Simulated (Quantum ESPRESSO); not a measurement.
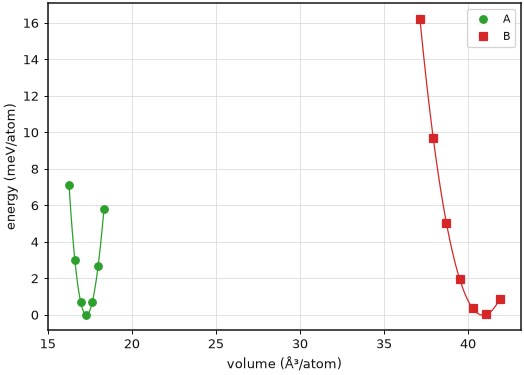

The figure compares two calculations of the energy against volume, each curve from its own zero. The first is for KI, space group Pm-3m (No. 221).

The cell holds 2 atoms.

Calculation (Quantum ESPRESSO 7.5): plane-wave DFT, no spin polarisation; energies at scaled volumes of the given cell, shape and fractions fixed, counted from the fit's minimum, third-order Birch-Murnaghan fit. Level: PBE.

k mesh 6×6×6; occupations Fermi–Dirac; smearing width 0.05 eV; potentials SSSP 1.3 efficiency PBE; wave cutoff 816.3 eV; density cutoff 6531 eV.

In the second, I is replaced by F on all its sites, which gives KF in the same structure. The second calculation uses k mesh 8×8×8.

Question: Which of A and B is the second calculation, and what did the change do?

Answer: A. The equilibrium volume falls from 40.90 to 17.30 Å³/atom (−58 %) and the bulk modulus rises from 12.5 to 32.9 GPa (+163 %).

V0 and the bulk modulus come from third-order Birch–Murnaghan fits.

Timing: two timed runs behind this (PBE equation of state; inputs of 2 atoms) took 2.8 min of wall time each, on one thread of Arm Neoverse V2 or Intel Xeon Platinum 8259CL (Skylake/Cascade Lake). Launch command: `OMP_NUM_THREADS=1 pw.x -in pw.in > pw.out`. The hosts were shared with other jobs.
